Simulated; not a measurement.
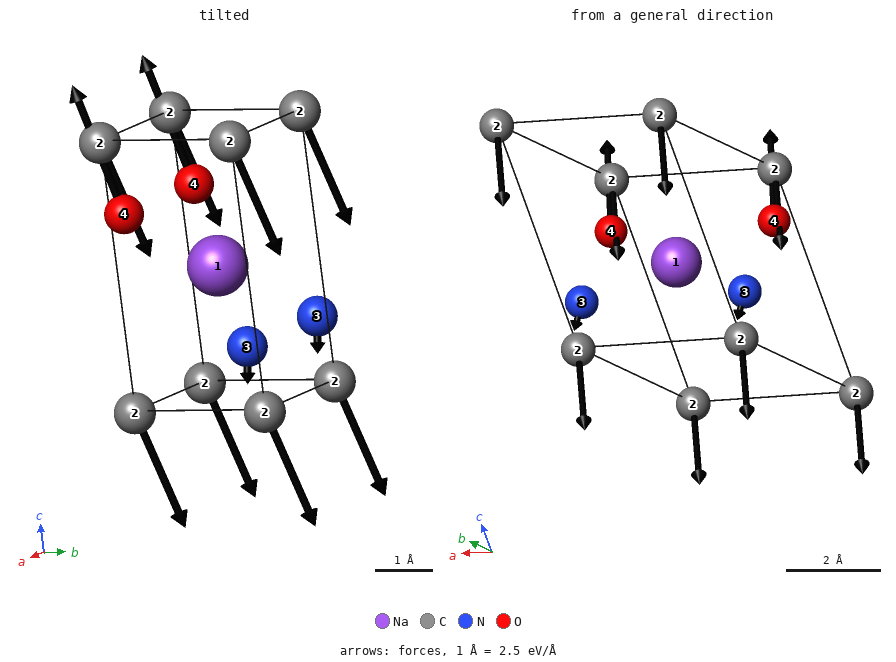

We look at a spheres-only model of the crystal slightly off an axis and from a general direction. The lines enclose the cell (the run's own, in a reduced setting); boundary atoms appear with their images. The arrows are the computed forces on the atoms.

System: NaCNO. The numbers come from DFT PBE+D3(BJ), scalar-relativistic, plane waves, PAW, using wavefunction cutoff 420 eV, k-points about 0.27 Å⁻¹ apart, Gaussian smearing of 0.05 eV, no spin polarisation.

Are the atoms in equilibrium?

Answer. No. The atoms still feel forces of up to about 5.4 eV/Å, far above a usual threshold of 0.01 to 0.03 eV/Å.

The model was built from a structure listed in the Materials Project. The cell was then strained or its atoms displaced on purpose. It went into a calculation with the program.

The PBE+D3(BJ) single point behind this (4 atoms in its input) took 20 s of wall time on one thread of Arm Neoverse V2, with a peak memory of 0.44 GiB. The host was shared, and the program was a development build.
